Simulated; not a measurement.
## Electronic structure of W$_{17}$S$_{31}$ (cell charge −1, with a compensating background) (cell with a defect) in real space

Input

```
crystal:
  lattice:
    - [-6.375494846, 3.6808936656, 7.4744429926]
    - [0.0, -7.3617873312, 7.4744429926]
    - [6.375494846, 3.6808936656, 7.4744429926]
  atoms:
    - { symbol: W, position: [0.2523408571, 0.7523408571, 0.0023408571] }
    - { symbol: W, position: [0.5019735045, 0.500524552, 0.0020413874] }
    - { symbol: W, position: [0.7507949835, 0.2507949835, -0.0026251434] }
    - { symbol: W, position: [0.000524552, 0.7520413874, 0.2519735045] }
    - { symbol: W, position: [0.000524552, 0.0019735045, 0.0020413874] }
    - { symbol: W, position: [0.2520413874, 0.500524552, 0.2519735045] }
    - { symbol: W, position: [0.499746738, 0.2436764978, 0.249746738], spin: 0.25 }
    - { symbol: W, position: [0.7507949835, 0.7473748566, 0.5007949835] }
    - { symbol: W, position: [0.7436764978, -0.000253262, 0.249746738], spin: 0.25 }
    - { symbol: W, position: [0.0007140068, 0.5007140068, 0.500869608] }
    - { symbol: W, position: [0.2473748566, 0.2507949835, 0.5007949835] }
    - { symbol: W, position: [0.5019735045, 0.7520413874, 0.750524552] }
    - { symbol: W, position: [0.499746738, -0.000253262, 0.4936764978], spin: 0.25 }
    - { symbol: W, position: [0.750869608, 0.5007140068, 0.7507140068] }
    - { symbol: W, position: [0.0007140068, 0.250869608, 0.7507140068] }
    - { symbol: W, position: [0.2520413874, 0.0019735045, 0.750524552] }
    - { symbol: W, position: [0.6638601228, 0.1638601228, 0.4138601228], spin: 0.25 }
    - { symbol: S, position: [0.8960438877, 0.9080379586, 0.4061201001] }
    - { symbol: S, position: [0.1544607498, 0.6544607498, 0.4054395621] }
    - { symbol: S, position: [0.4080379586, 0.1561201001, 0.6460438877] }
    - { symbol: S, position: [0.4080379586, 0.3960438877, 0.4061201001] }
    - { symbol: S, position: [0.6561201001, 0.9080379586, 0.6460438877] }
    - { symbol: S, position: [0.9041504306, 0.6536848334, 0.6541504306] }
    - { symbol: S, position: [0.1544607498, 0.1554395621, 0.9044607498] }
    - { symbol: S, position: [0.1536848334, 0.4041504306, 0.6541504306] }
    - { symbol: S, position: [0.4060535204, 0.9060535204, 0.9038231075] }
    - { symbol: S, position: [0.6554395621, 0.6544607498, 0.9044607498] }
    - { symbol: S, position: [0.8960438877, 0.1561201001, 0.1580379586] }
    - { symbol: S, position: [0.9041504306, 0.4041504306, 0.9036848334] }
    - { symbol: S, position: [0.1538231075, 0.9060535204, 0.1560535204] }
    - { symbol: S, position: [0.4060535204, 0.6538231075, 0.1560535204] }
    - { symbol: S, position: [0.6561201001, 0.3960438877, 0.1580379586] }
    - { symbol: S, position: [0.50863167, 0.00863167, 0.25863167] }
    - { symbol: S, position: [0.7649862353, 0.7596987746, 0.2640462477] }
    - { symbol: S, position: [0.015733995, 0.515733995, 0.2633557481] }
    - { symbol: S, position: [0.2596987746, 0.0140462477, 0.5149862353] }
    - { symbol: S, position: [0.2596987746, 0.2649862353, 0.2640462477] }
    - { symbol: S, position: [0.5140462477, 0.7596987746, 0.5149862353] }
    - { symbol: S, position: [0.7645051074, 0.5105984357, 0.5145051074] }
    - { symbol: S, position: [0.015733995, 0.0133557481, 0.765733995] }
    - { symbol: S, position: [0.0105984357, 0.2645051074, 0.5145051074] }
    - { symbol: S, position: [0.2652700076, 0.7652700076, 0.765740327] }
    - { symbol: S, position: [0.5133557481, 0.515733995, 0.765733995] }
    - { symbol: S, position: [0.7649862353, 0.0140462477, 0.0096987746] }
    - { symbol: S, position: [0.7645051074, 0.2645051074, 0.7605984357] }
    - { symbol: S, position: [0.015740327, 0.7652700076, 0.0152700076] }
    - { symbol: S, position: [0.2652700076, 0.515740327, 0.0152700076] }
    - { symbol: S, position: [0.5140462477, 0.2649862353, 0.0096987746] }
  host:
    lattice:
      - [1.5938737115, 0.9202234164, 7.4744429926]
      - [-1.5938737115, 0.9202234164, 7.4744429926]
      - [0.0, -1.8404468328, 7.4744429926]
    atoms:
      - { symbol: W, position: [0.0006774473, 0.0006774473, 0.0006774473] }
      - { symbol: S, position: [0.4040743331, 0.4040743331, 0.4040743331] }
      - { symbol: S, position: [0.2639482196, 0.2639482196, 0.2639482196] }
total_charge: -1
basis:
  ecutwfc: 420
  xc_grid: 2
kpoints:
  mp_grid: { grid: [2, 2, 2], shift: [0.5, 0.5, 0.5] }
hamiltonian:
  xc: pbe
scf:
  occupations: { method: gaussian, width: 0.01 }
output:
  forces: true
  stress: false
  eigenvalues: true
  populations: true
  charged_corrections:
    defect_position: [0.65407433, 0.15407433, 0.40407433]
    epsilon: [[11.5894, 0.0, 0.0], [0.0, 11.5894, 0.0], [0.0, 0.0, 3.2073]]
  write_density: true
  write_potential: true
  elf: true
  volumetric_format: npy
magnetization:
  spin_polarized: true
relax:
  adjacent_minimum: "off"
  f_tol: 0.025
  max_steps: 45
```

Command:

```sh
dft run input.yaml --threads 4 --pin off --max-ram 10240MiB --backend cpu --events-out ev --progress --plain --runs-dir out
```

The fields are those of the run's last geometry, not of the input's.

Spin-polarised.

Computed with an electronic-structure code, DFT PBE, scalar-relativistic, plane waves, PAW.

Core electrons are frozen (PAW), and the valence fields are smoothed inside the atomic spheres.

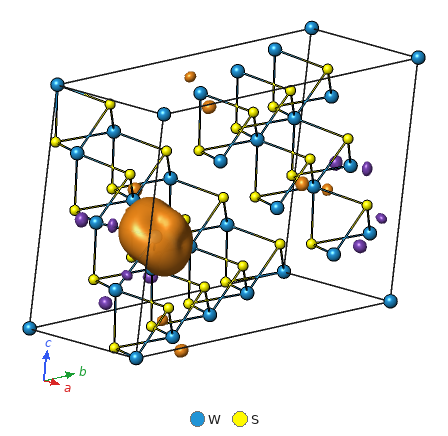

Figure 1. Isosurfaces of the magnetisation density (up minus down) at +0.04 (orange) and −0.04 e/Å³ (purple), seen slightly off an axis. Sticks mark near contacts.

Describe the spin distribution.

The largest spin moments sit on W: +1.7 μB in one cell of 48 atoms, with smaller moments on other sites: W (±0.08 μB): with much of the spin spread outside that site. The cell of the calculation (48 atoms) carries 3.0 μB of net spin moment.

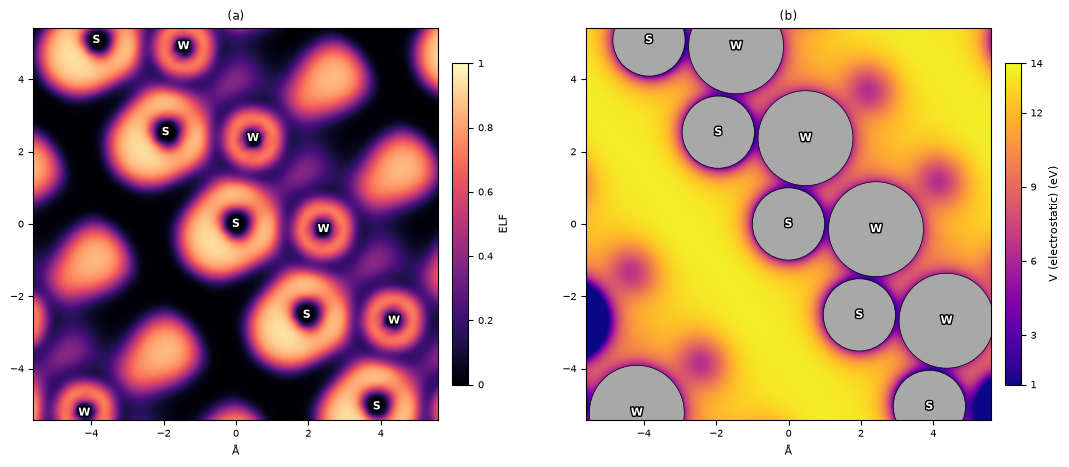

Figure 2. (a) ELF; (b) electrostatic potential (local pseudopotential plus Hartree) felt by an electron on the (010) plane of the calculation cell. Grey discs cover the atomic cores in the potential map.

Read the bonding off the picture.

The section cuts through W and S sites.


The features right at W lie inside the PAW spheres, where the map follows smoothed inner orbitals and isn't to be read closely.
Outside the cores the potential energy rises away from the atoms and is highest about 2.3 Å from the nearest atoms; its zero is arbitrary.

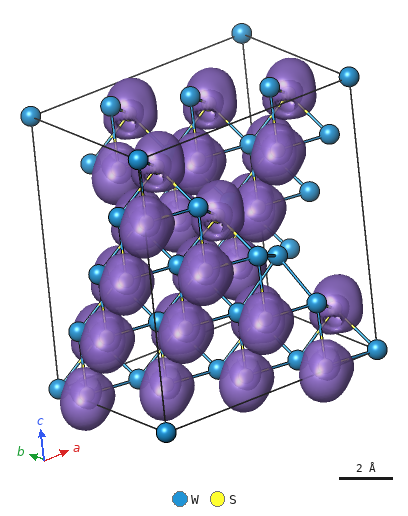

Figure 3. Isosurface of the ELF at 0.75 (purple), seen slightly off an axis. Core shells and regions of very low density are left out. Sticks mark near contacts.

Where are the electrons localised?

At this value the surface marks out 31 regions wrapped around S (the valence shell of each), counted in one cell of 48 atoms. Regions shared between cells count once.


W–S (2.41 Å): the ELF peaks at about 0.85 in the valence shell of S, 0.8 Å from its nucleus, and is about 0.45 at the midpoint. W–W (2.68 Å): the ELF reaches about 0.55 near the midpoint.

Does the calculation make it a metal, or give it a gap?

It is gapped, with a Kohn–Sham gap of 0.64 eV on the k-point mesh (the band edges may lie off the mesh, which would make the gap smaller).

A run of the PBE relaxation behind this (48 atoms in its input) took 3.3 min of wall time on 4 threads of Intel Xeon Platinum 8559C (Emerald Rapids), with a peak memory of 4.7 GiB. The machine was shared with other jobs. The program was a development build.
